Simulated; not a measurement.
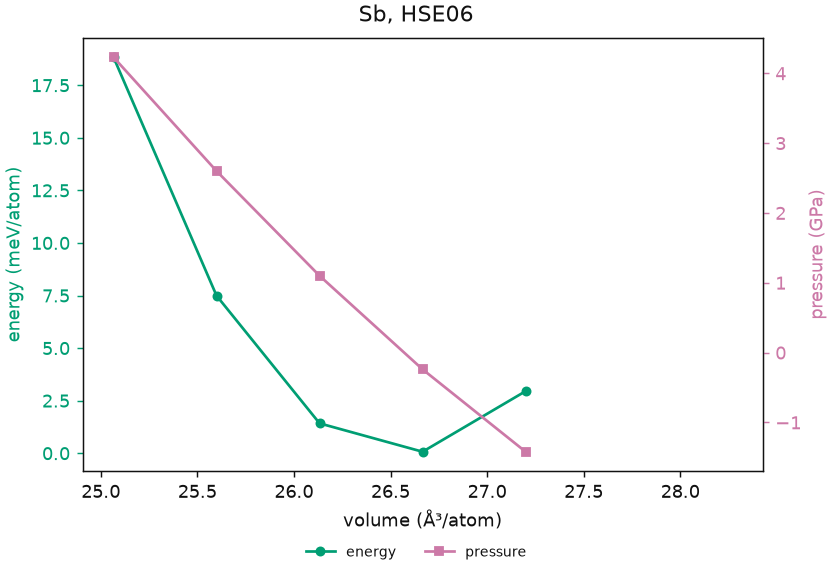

Plotted: energy and pressure against volume for Sb, space group Fm-3m (No. 225).

Cell as given: a = 3.353 Å, b = 3.353 Å, c = 3.353 Å, α = 60.00°, β = 60.00°, γ = 60.00°; 1 atom.

Calculation: plane-wave DFT, no spin polarisation; energies at scaled volumes of the given cell, shape and fractions fixed, counted from the fit's minimum, third-order Birch-Murnaghan fit. Level: HSE06.

| setting | value |
| --- | --- |
| k mesh | 6×6×6 |
| occupations | Fermi–Dirac |
| smearing width | 0.05 eV |
| potentials | built-in PAW |
| wave cutoff | 420 eV |
| density cutoff | 1680 eV |

The points at volume 27.73 Å³/atom and 28.27 Å³/atom are left out of the plot. What values does the calculation give there?

```csv
volume (Å³/atom),energy (meV/atom),pressure (GPa)
27.73,9.53,-2.48
28.27,19.43,-3.43
```

Cost: a run of the HSE06 equation of state behind this took 1.7 min of wall time on 2 threads of AMD EPYC 7R13 (Zen 3). The host was shared with other jobs. The program was a development build.
